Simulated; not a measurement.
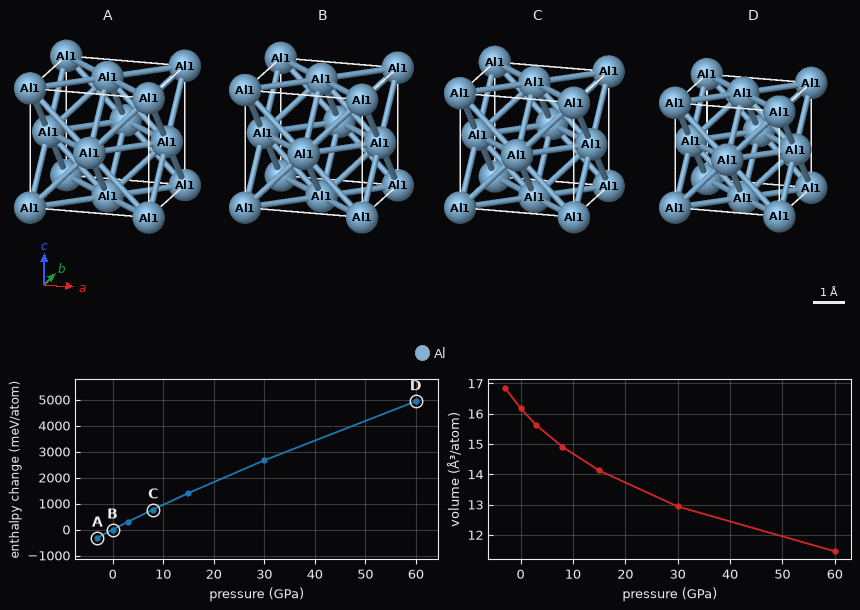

Members of a series of calculations on crystalline Al (set up in Fm-3m), marked on the first curve. Style: ball-and-stick. Shown: the conventional cell (4 times the calculation's cell), slightly off an axis. Lengths and directions refer to the drawn axes.

Computed with DFT PBEsol, scalar-relativistic, plane waves, PAW. (plane-wave cutoff 420 eV; occupations gaussian; smearing width 0.1 eV; no spin polarisation) The k-mesh is chosen for each cell (18×18×18, 20×20×20).

How does the crystal respond to pressure?

Answer. The structure is relaxed at several pressures. A (pressure −3.0 GPa): enthalpy change −309 meV/atom, volume 16.86 Å³ per atom. B (pressure 0.0 GPa): enthalpy change 0.0 meV/atom, volume 16.19 Å³ per atom. C (pressure 8.0 GPa): enthalpy change 774 meV/atom, volume 14.91 Å³ per atom. D (pressure 60.0 GPa): enthalpy change 4940 meV/atom, volume 11.46 Å³ per atom. The rest compares A with D. The drawn cell changes as follows: a = b = c 4.070 → 3.579 Å (−12.1 %); the volume changes by −32.0 %. Some distances before and after: Al–Al 2.878 → 2.531 Å.

Timing: 7 of the runs behind this took 4 to 5.5 s of wall time each (median 4.7 s), on one thread of AMD EPYC 7R43 (Zen 3) or Intel Xeon Platinum 8488C (Sapphire Rapids). Among them: PBEsol cell relaxation, 4.7 s. The hosts were shared with other jobs. The program was a development build.
